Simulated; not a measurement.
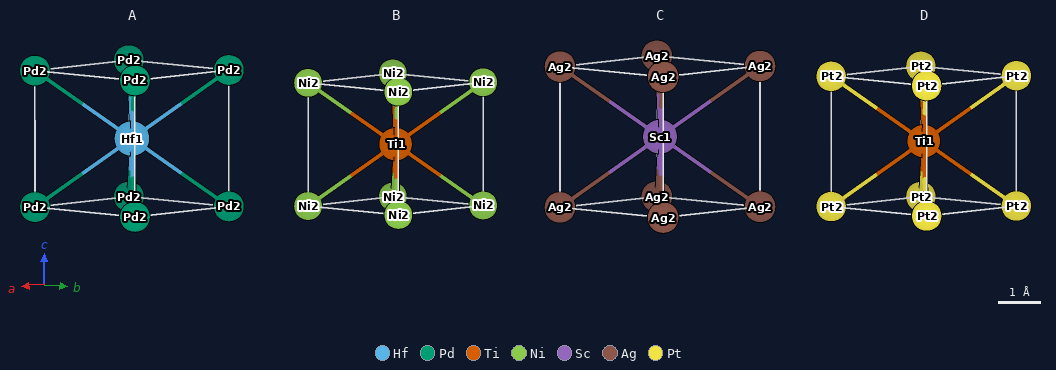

One structure type (space group Pm-3m for the parent) with different elements on its sites, each relaxed in cell and atoms to zero pressure (within 0.1 GPa). The picture is a ball-and-stick view of the cell of the calculation, seen from a free direction.

Method: DFT r2SCAN, scalar-relativistic, plane waves, PAW. Set-up: plane-wave cutoff 500 eV; occupations gaussian; smearing width 0.1 eV. The k-mesh is chosen for each cell (14×14×14, 12×12×12). Spin polarisation is switched on in some of the runs only.

**Give the formulas, and rank the crystals by volume per atom, smallest first.**

B = TiNi (13.3 Å³), D = TiPt (15.8 Å³), A = HfPd (18.1 Å³), C = ScAg (19.9 Å³).

**Which have a band gap?**

HfPd: metallic; TiNi: metallic; ScAg: metallic; TiPt: metallic.

Run times: 4 of the runs behind this (r2SCAN cell relaxation; inputs of 2 atoms) took 23 to 70 s of wall time each, on one thread (processor not recorded). The program was a development build.
